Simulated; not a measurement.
## Run report: Hf15CuO32, geometry relaxation (part 3 of 3)

Hf15CuO32 (defect cell, 48 atoms in the cell); DFT PBE, scalar-relativistic, plane waves, PAW, spin-polarised; cutoff 420 eV, 2×2×2 k-mesh, Gaussian smearing of 0.05 eV, collinear spins. The structure derives from a Materials Project entry.

Output, continued
```
--- Relaxed structure (10 steps of the walk, 9 accepted, 0 SCFs on fresh bases) ---
  F+E_penalty+E_count = -260674.56696611 eV   max|allowed force component| = 4.639e-2 eV/Å
  atoms:
    - { symbol: Cu, position: [0.02889823310951417, 0.03492115712839436, 0.32265407952604597] }
    - { symbol: Hf, position: [0.5080134562883143, 0.5052753740557981, 0.2795793686804392] }
    - { symbol: Hf, position: [0.5031318203041134, 0.004661480976219323, 0.7769484612728751] }
    - { symbol: Hf, position: [0.006673401991000832, 0.5008079337163528, 0.7748607634535994] }
    - { symbol: Hf, position: [0.7442990713586997, 0.02223608888399299, 0.4908023437462834] }
    - { symbol: Hf, position: [0.24584137164657002, 0.528271799144161, 0.49766717334299854] }
    - { symbol: Hf, position: [0.249283741517015, 0.021436619694186698, 1.0003841099861517] }
    - { symbol: Hf, position: [0.7498344693663865, 0.5327260503074778, 0.9999536067587611] }
    - { symbol: Hf, position: [0.7246811812205232, 0.22228137884029844, 0.21750144449593942] }
    - { symbol: Hf, position: [0.219415836669278, 0.7245736634708845, 0.2155615855648776] }
    - { symbol: Hf, position: [0.22649500264831973, 0.22880736037861998, 0.7294914497917845] }
    - { symbol: Hf, position: [0.7196439729551142, 0.7207983217476707, 0.720595678797635] }
    - { symbol: Hf, position: [0.023314687007897364, 0.2506235435783318, 0.003394827721119126] }
    - { symbol: Hf, position: [0.5337094079196641, 0.7499824967111561, 0.0028462145507226755] }
    - { symbol: Hf, position: [0.5271939620078948, 0.24589829726709, 0.5006392421202411] }
    - { symbol: Hf, position: [0.025905089569458903, 0.7471526227464816, 0.4938960945622015] }
    - { symbol: O, position: [0.959180817441613, 0.46029048864071537, -0.0026849036171560647] }
    - { symbol: O, position: [0.461324053825096, 0.9594336185300332, -0.0013710471209260056] }
    - { symbol: O, position: [0.45444192656526805, 0.4547169750021123, 0.4957043087420815] }
    - { symbol: O, position: [0.9623911957111446, 0.9623338486365502, 0.5016651002270824] }
    - { symbol: O, position: [0.28600726918436475, 0.2854047517428636, 0.00509940513580584] }
    - { symbol: O, position: [0.7755237272301572, 0.7763394879877685, -0.01669416999880146] }
    - { symbol: O, position: [0.7893156560787293, 0.2871987060635457, 0.4964949828420236] }
    - { symbol: O, position: [0.28914581738463524, 0.7907544945509717, 0.49699934410315083] }
    - { symbol: O, position: [0.7597175392966147, 0.004669031451108474, 0.2478224237639804] }
    - { symbol: O, position: [0.2548892635128688, 0.5041194244894786, 0.24970325167127905] }
    - { symbol: O, position: [0.2489832370609153, 0.00011919157756662413, 0.7506955790491281] }
    - { symbol: O, position: [0.7529735765648224, 0.4992842922183237, 0.7445956681202205] }
    - { symbol: O, position: [0.4957017586124169, 0.2452758396095735, 0.249994774251593] }
    - { symbol: O, position: [0.9972685749756571, 0.7496655390797342, 0.24790430149057616] }
    - { symbol: O, position: [0.9902456920892952, 0.23934107689505094, 0.7497240127700985] }
    - { symbol: O, position: [0.4925233578013225, 0.7457257702722402, 0.7455909079562884] }
    - { symbol: O, position: [0.2851058759288477, 0.10943008115615577, 0.5045349859274525] }
    - { symbol: O, position: [0.782950464159336, 0.6059928095381041, 0.4920044356251174] }
    - { symbol: O, position: [0.7754539568101374, 0.10260654276095635, 0.9855270987287867] }
    - { symbol: O, position: [0.27903372737189563, 0.5978953824435771, 0.9851955119184237] }
    - { symbol: O, position: [0.9702912960355431, 0.45803167725011373, 0.31800655895201424] }
    - { symbol: O, position: [0.4668210245677621, 0.9596727644150578, 0.3181823757409447] }
    - { symbol: O, position: [0.46958798525702655, 0.45974481255506694, 0.8254683956168558] }
    - { symbol: O, position: [0.9721695467359164, 0.9662641256517477, 0.8381228736709329] }
    - { symbol: O, position: [0.6106410903561609, 0.28917701765851156, 0.006334396322059427] }
    - { symbol: O, position: [0.109616922569921, 0.780236284752201, -0.0026069534179468667] }
    - { symbol: O, position: [0.11734585150593989, 0.2990517599927507, 0.5239032951934638] }
    - { symbol: O, position: [0.614812868349508, 0.7893591799234443, 0.5085169466816389] }
    - { symbol: O, position: [0.12171876260287207, 0.12807939319142375, 0.17460402168734296] }
    - { symbol: O, position: [0.637396528051383, 0.6469446975317057, 0.17709752000475742] }
    - { symbol: O, position: [0.6337156589039931, 0.14247712946791125, 0.6699417846765733] }
    - { symbol: O, position: [0.135838632379073, 0.6431651960165221, 0.6694019876134838] }
--- Löwdin populations: 48 sites ---
  site symbol       q [e]    m [muB]
     0     Cu     17.6343     0.7736
     1     Hf     24.6037    -0.0028
     2     Hf     24.5949    -0.0031
     3     Hf     24.5963    -0.0023
     4     Hf     24.5999    -0.0056
     5     Hf     24.6055    -0.0004
     6     Hf     24.5923    -0.0156
     7     Hf     24.5941    -0.0028
     8     Hf     24.5945    -0.0008
     9     Hf     24.5907    -0.0011
    10     Hf     24.6145    -0.0102
    11     Hf     24.5959    -0.0030
    12     Hf     24.5935    -0.0162
    13     Hf     24.5974    -0.0029
    14     Hf     24.6011     0.0022
    15     Hf     24.6007    -0.0050
    16      O      6.6505     0.0123
    17      O      6.6538     0.0084
    18      O      6.6622     0.0338
    19      O      6.6649     0.2274
    20      O      6.6592     0.0118
    21      O      6.6486     0.0337
    22      O      6.6569     0.0055
    23      O      6.6549     0.0050
    24      O      6.6608     0.1122
    25      O      6.6247     0.0110
    26      O      6.6193     0.0122
    27      O      6.6156     0.0039
    28      O      6.6236     0.0087
    29      O      6.6471     0.1008
    30      O      6.6185     0.0121
    31      O      6.6148     0.0030
    32      O      6.6853     0.2635
    33      O      6.6750     0.0188
    34      O      6.6475     0.0170
    35      O      6.6930     0.0111
    36      O      6.6700     0.0130
    37      O      6.6707     0.0158
    38      O      6.6554     0.0328
    39      O      6.6051     0.2369
    40      O      6.6924     0.0161
    41      O      6.6480     0.0123
    42      O      6.6744     0.2590
    43      O      6.6729     0.0233
    44      O      6.5811     0.6915
    45      O      6.6497     0.0095
    46      O      6.6587     0.0307
    47      O      6.6607     0.0341
  spilling = 0.002621 (of n_electrons = 601.000000)
settings of this run that can trade accuracy for cost: output.eigenvalues: false. Do not mix this run's numbers with those of runs without the same settings; the input reference describes each key
```

Trajectory as extended XYZ (Å, eV, eV/Å), 2 of the 10 frames kept, from step=1 to step=10
```
48
Lattice="-5.0803 5.1649 4.8909 5.0803 -5.1649 4.8909 5.0803 5.1649 -4.8909" Properties=species:S:1:pos:R:3:forces:R:3 step=1 energy=-260673.80999
Cu    1.4291    1.3889   -1.3164    0.3166   0.4012   0.2577
Hf    1.4093    1.4555    3.5602   -0.2004  -0.2264   0.6311
Hf    1.4093    6.6203   -1.3306   -0.0174   0.0565  -0.0171
Hf    6.4896    1.4555   -1.3306    0.2370   0.1211  -0.0545
Hf   -1.1308    6.2918    1.3307   -0.7490  -0.0357   0.5198
Hf    3.9495    1.1270    1.3307   -0.2978   0.0224  -0.3222
Hf    3.9495    6.2918   -3.5602   -0.0400   0.5474  -0.8522
Hf    3.9495    6.2918    1.3307    0.4738   0.4921   0.5282
Hf   -1.4093    3.7094    3.5602   -0.4112   0.5273  -0.0086
Hf    3.6710   -1.4555    3.5602    0.6127  -0.3722  -0.2100
Hf    3.6675    3.6990   -1.3239   -0.6502  -0.3579  -0.0636
Hf    3.6710    3.7094    3.5602    0.2334   0.2351  -0.2723
Hf    1.1308   -1.1270    1.3307    0.4548  -0.4041  -0.1135
Hf    1.1308   -1.1270    6.2215    0.2609   0.5005   0.2796
Hf    1.1308    4.0379    1.3307   -0.0973  -0.1696   0.3548
Hf    6.2111   -1.1270    1.3307   -0.4687  -0.8257   0.5426
O    -2.5402    2.5824    6.9665   -0.2658   0.0558  -0.3412
O     2.5402   -2.5824    6.9665    0.0809  -0.0226  -0.2150
O     2.5402    2.5824    2.0756    0.0517  -0.1224  -0.2132
O     2.5013    2.5947    6.9650    0.3376  -0.1199  -0.2210
O     0.0000    0.0000    2.8153   -0.0616   0.0978   0.1000
O     0.0288    0.0358    7.6689   -0.6274  -0.7540   0.6405
O     0.0000    5.1649    2.8153   -0.0921   0.0246   0.2027
O     5.0803    0.0000    2.8153    0.0615   0.2618   0.1015
O    -2.5723    5.1969    2.5060    0.4440  -0.5811  -0.1915
O     2.5402    0.0000    2.4990   -0.0443   0.2199  -0.0777
O     2.5402    5.1649   -2.3919    0.0542  -0.0168   0.0720
O     2.5402    5.1649    2.4990    0.1056  -0.1099   0.1277
O     0.0000    2.5824    2.3919    0.0165  -0.1242  -0.0328
O    -0.0344    2.5738    7.2726    0.3217   0.6036  -0.5791
O     0.0000    7.7473    2.3919   -0.1534   0.0228  -0.0931
O     5.0803    2.5824    2.3919   -0.1192   0.0059   0.0401
O     1.5209    3.3874   -0.4744    0.6181  -0.0321  -0.8525
O     1.5911    3.4277    4.3796    0.0682   0.0700  -0.3190
O     1.5911    8.5925   -0.5113   -0.1115  -0.1684  -0.1840
O     6.6714    3.4277   -0.5113   -0.1283   0.0240  -0.2655
O    -0.9491    4.3196    5.4022   -0.0327   0.0624   0.1344
O     4.1312   -0.8452    5.4022   -0.1444   0.2765   0.6064
O     4.1312    4.3196    0.5113   -0.1523  -0.2483   0.1841
O     4.1312    4.3196    5.4022   -0.2566  -0.1373   0.2829
O    -1.5911    1.7372    4.3796   -0.0270   0.0083  -0.4146
O     3.5281   -3.3805    4.3194   -0.5058  -1.0815   1.2405
O     3.4967    1.7422   -0.5616    0.3536  -0.0550   0.6946
O     3.4892    1.7372    4.3796    0.0355   0.0158  -0.1941
O     0.9302    0.7824    0.5255    0.1010   0.7672  -0.5664
O     0.9356    0.8371    5.4310    0.2941   0.3252  -1.0708
O     0.9491    6.0101    0.5113    0.0961  -0.0360   0.1187
O     6.0294    0.8452    0.5113    0.0252   0.2575   0.0848
48
Lattice="-5.0803 5.1649 4.8909 5.0803 -5.1649 4.8909 5.0803 5.1649 -4.8909" Properties=species:S:1:pos:R:3:forces:R:3 step=10 energy=-260674.56697
Cu    1.6698    1.6354   -1.2659    0.0131   0.0420  -0.0032
Hf    1.4064    1.4581    3.5885    0.0211   0.0082   0.0009
Hf    1.4148    6.5874   -1.3164    0.0256   0.0340   0.0156
Hf    6.4469    1.4499   -1.3077    0.0218   0.0046   0.0162
Hf   -1.1749    6.2643    1.3486   -0.0126   0.0279  -0.0031
Hf    3.9631    1.1117    1.3521   -0.0130   0.0464  -0.0254
Hf    3.9247    6.3437   -3.5687   -0.0130  -0.0079  -0.0301
Hf    3.9771    6.2860    1.3822   -0.0032  -0.0333  -0.0114
Hf   -1.4474    3.7182    3.5677   -0.0369  -0.0096   0.0276
Hf    3.6615   -1.4957    3.5627   -0.0138  -0.0156   0.0302
Hf    3.7178    3.7558   -1.3410   -0.0203  -0.0181   0.0133
Hf    3.6667    3.7158    3.5207    0.0043   0.0114  -0.0203
Hf    1.1720   -1.1565    1.3232   -0.0141  -0.0081  -0.0320
Hf    1.1132   -1.1023    6.2645   -0.0281  -0.0175   0.0007
Hf    1.1143    4.0386    1.3325    0.0327   0.0006  -0.0091
Hf    6.1733   -1.1742    1.3653    0.0290  -0.0177  -0.0227
O    -2.5482    2.5628    6.9556   -0.0129   0.0211  -0.0205
O     2.5236   -2.5798    6.9555    0.0166   0.0008  -0.0218
O     2.5197    2.5588    2.0222   -0.0128  -0.0047   0.0102
O     2.5483    2.5913    6.9600   -0.0023  -0.0121   0.0074
O     0.0228    0.0295    2.7698    0.0290   0.0146  -0.0014
O    -0.0807   -0.0904    7.6716    0.0003  -0.0024  -0.0030
O    -0.0286    5.1577    2.8368   -0.0151  -0.0240  -0.0188
O     5.0732   -0.0238    2.8509   -0.0204  -0.0066  -0.0143
O    -2.5769    5.1797    2.5265    0.0188  -0.0168  -0.0136
O     2.5347    0.0024    2.4910   -0.0027  -0.0114  -0.0133
O     2.5495    5.1626   -2.4532   -0.0181   0.0145  -0.0101
O     2.4940    5.1560    2.4829   -0.0085   0.0044  -0.0023
O    -0.0022    2.5846    2.4013    0.0047  -0.0034   0.0031
O     0.0015    2.5592    7.3316   -0.0034   0.0052   0.0048
O    -0.0060    7.7505    2.3470    0.0229   0.0043  -0.0142
O     5.0742    2.5431    2.4095   -0.0037  -0.0209   0.0056
O     1.6707    3.5132   -0.5380    0.0107  -0.0097  -0.0087
O     1.6005    3.4551    4.3868    0.0020   0.0007  -0.0087
O     1.5885    8.5653   -0.5256   -0.0119   0.0336   0.0378
O     6.6250    3.4415   -0.5295   -0.0044   0.0232   0.0023
O    -0.9869    4.2882    5.4304    0.0137  -0.0193   0.0331
O     4.1203   -0.9021    5.4206   -0.0058  -0.0082   0.0324
O     4.1436    4.3143    0.5080    0.0132   0.0087  -0.0080
O     4.2279    4.3593    5.3815    0.0180   0.0020  -0.0006
O    -1.6010    1.6930    4.3699    0.0180  -0.0235   0.0170
O     3.3937   -3.4771    4.3649    0.0057  -0.0188   0.0223
O     3.5847    1.7674   -0.5258   -0.0248  -0.0080   0.0042
O     3.4702    1.7249    4.3805    0.0006  -0.0139  -0.0061
O     0.9194    0.8690    0.3678   -0.0107  -0.0048   0.0060
O     0.9482    0.8654    5.4154   -0.0078   0.0085  -0.0080
O     0.9079    5.9973    0.5197    0.0001   0.0166   0.0139
O     5.9782    0.8371    0.5361   -0.0017   0.0033   0.0266
```

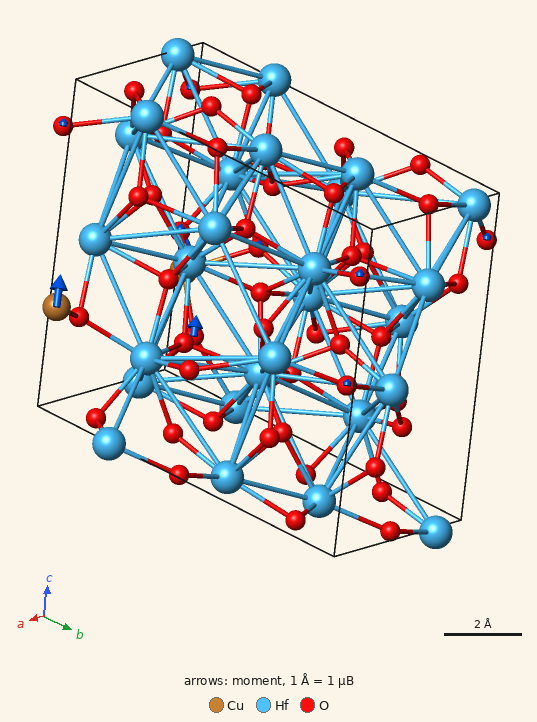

**Figure 1.** Magnetic moments of the sites as blue arrows (ball-and-stick view of the cell of the calculation, seen slightly off an axis); small moments hardly show. The run is collinear, so the axis drawn is arbitrary. Site moments: Cu1 (0.88 μB); O45 (0.57 μB); O33, O43 (0.22 μB); O40 (0.21 μB); O20 (0.19 μB); O25 (0.10 μB); O30 (0.09 μB). They are counted near the atoms and needn't add up to the moment of the cell. Atoms are counted from 1 in the order of the input.

This output came from the following input.

Input
```yaml
crystal:
  lattice:
    - [-5.080319, 5.164867, 4.890884]
    - [5.080319, -5.164867, 4.890884]
    - [5.080319, 5.164867, -4.890884]
  atoms:
    - { symbol: Cu, position: [-0.0001253998, 0.0060666213, 0.2751028987], spin: 0.5 }
    - { symbol: Hf, position: [0.504866, 0.502671, 0.279604] }
    - { symbol: Hf, position: [0.504866, 0.002671, 0.779604] }
    - { symbol: Hf, position: [0.004866, 0.502671, 0.779604] }
    - { symbol: Hf, position: [0.745134, 0.024739, 0.497805] }
    - { symbol: Hf, position: [0.245134, 0.524739, 0.497805] }
    - { symbol: Hf, position: [0.245134, 0.024739, 0.997805] }
    - { symbol: Hf, position: [0.745134, 0.524739, 0.997805] }
    - { symbol: Hf, position: [0.723066, 0.225261, 0.220396] }
    - { symbol: Hf, position: [0.223066, 0.725261, 0.220396] }
    - { symbol: Hf, position: [0.2227470269, 0.2256072348, 0.7190360881] }
    - { symbol: Hf, position: [0.723066, 0.725261, 0.720396] }
    - { symbol: Hf, position: [0.026934, 0.247329, 0.002195] }
    - { symbol: Hf, position: [0.526934, 0.747329, 0.002195] }
    - { symbol: Hf, position: [0.526934, 0.247329, 0.502195] }
    - { symbol: Hf, position: [0.026934, 0.747329, 0.502195] }
    - { symbol: O, position: [0.962188, 0.462188, 0.0] }
    - { symbol: O, position: [0.462188, 0.962188, 0.0] }
    - { symbol: O, position: [0.462188, 0.462188, 0.5] }
    - { symbol: O, position: [0.9632300298, 0.9582173376, 0.4973676125], spin: 0.5 }
    - { symbol: O, position: [0.287812, 0.287812, 0.0] }
    - { symbol: O, position: [0.787464716, 0.7868367627, 0.0062986702], spin: 0.5 }
    - { symbol: O, position: [0.787812, 0.287812, 0.5] }
    - { symbol: O, position: [0.287812, 0.787812, 0.5] }
    - { symbol: O, position: [0.7592965, 0.0030318154, 0.2499365791], spin: 0.5 }
    - { symbol: O, position: [0.255473, 0.505473, 0.25] }
    - { symbol: O, position: [0.255473, 0.005473, 0.75] }
    - { symbol: O, position: [0.755473, 0.505473, 0.75] }
    - { symbol: O, position: [0.494527, 0.244527, 0.25] }
    - { symbol: O, position: [0.9926454326, 0.7400937654, 0.2457745641], spin: 0.5 }
    - { symbol: O, position: [0.994527, 0.244527, 0.75] }
    - { symbol: O, position: [0.494527, 0.744527, 0.75] }
    - { symbol: O, position: [0.2794306623, 0.1011866344, 0.4776111547], spin: 0.5 }
    - { symbol: O, position: [0.779557, 0.604325, 0.488417] }
    - { symbol: O, position: [0.779557, 0.104325, 0.988417] }
    - { symbol: O, position: [0.279557, 0.604325, 0.988417] }
    - { symbol: O, position: [0.970443, 0.45886, 0.324768] }
    - { symbol: O, position: [0.470443, 0.95886, 0.324768] }
    - { symbol: O, position: [0.470443, 0.45886, 0.824768] }
    - { symbol: O, position: [0.970443, 0.95886, 0.824768] }
    - { symbol: O, position: [0.615908, 0.29114, 0.011583] }
    - { symbol: O, position: [0.1143214634, 0.7888099557, 0.0199716068] }
    - { symbol: O, position: [0.1112404835, 0.2867228256, 0.5127919252] }
    - { symbol: O, position: [0.615908, 0.79114, 0.511583] }
    - { symbol: O, position: [0.129457776, 0.1452732207, 0.1672926601], spin: 0.5 }
    - { symbol: O, position: [0.6362486698, 0.6472964061, 0.1731188592] }
    - { symbol: O, position: [0.634092, 0.145675, 0.675232] }
    - { symbol: O, position: [0.134092, 0.645675, 0.675232] }
magnetization:
  spin_polarized: true
basis:
  ecutwfc: 420
  fft_grid_basis: typed
kpoints:
  mp_grid: { grid: [2, 2, 2] }
hamiltonian:
  xc: pbe
  pseudopotentials: { kind: paw }
scf:
  occupations: { method: gaussian, width: 0.05 }
output:
  forces: true
  stress: false
  eigenvalues: false
  bader: false
  write_density: false
  volumetric_format: npy
  populations: true
relax:
  adjacent_minimum: "off"
  max_steps: 30
  f_tol: 0.05
```

Command:
```bash
dft run input.yaml --threads 4 --pin off --max-ram 10240MiB --backend cpu --events-out ev --progress --plain --runs-dir out
```

Summary

| quantity | value |
| --- | --- |
| outcome | converged |
| electrons treated | 601 |
| free energy | −260674.5670 eV |
| Fermi energy | 15.432 eV |
| net moment of the cell | 3.00 μB |
| integrated absolute moment | 3.20 μB |
| final volume | 513.33 Å³ |
| largest force (length of the vector) at the end | 0.054 eV/Å |
| hardware | 4 threads of Intel Xeon @ 2.50GHz (Skylake/Cascade Lake), 32 GiB of memory available, shared host |
| wall time | 16 min (CPU time 60 min) |
| peak memory | 4.8 GiB |

Notes

Spin–orbit coupling is left out, which matters for Hf.
